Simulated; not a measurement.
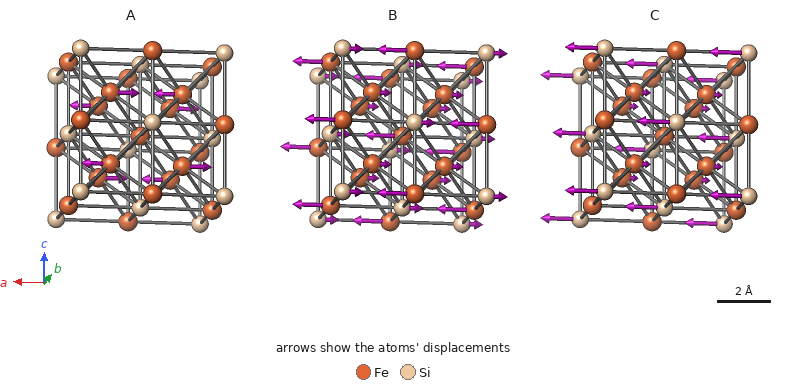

Modes of solid Fe₃Si, space group Fm-3m (No. 225), at the zone centre (one member of each degenerate set). Displacements are drawn as purple arrows; their common scale and sign are arbitrary. Style: ball-and-stick. Shown: the conventional cell (4 times the calculation's cell), from a free direction. Lengths and directions refer to the drawn axes.

Computed with DFT PBE, scalar-relativistic, plane waves, PAW.

The frequencies depend somewhat on the k-mesh and the smearing.

### Give the symmetry species and the selection rules of each.

A is T₂g, Raman-active by symmetry (261 cm⁻¹). B is T₁u, infrared-active by symmetry (256 cm⁻¹). C is T₁u, infrared-active by symmetry (331 cm⁻¹). The crystal has a centre of inversion, so no mode is both. In a metal the free carriers screen the infrared response.

Time and hardware: the PBE phonon run behind this needed 20 min on one thread of Intel Xeon at 2.5 GHz (Skylake/Cascade Lake), with a peak memory of 1.6 GiB. The host was shared with other jobs. The program was a development build.
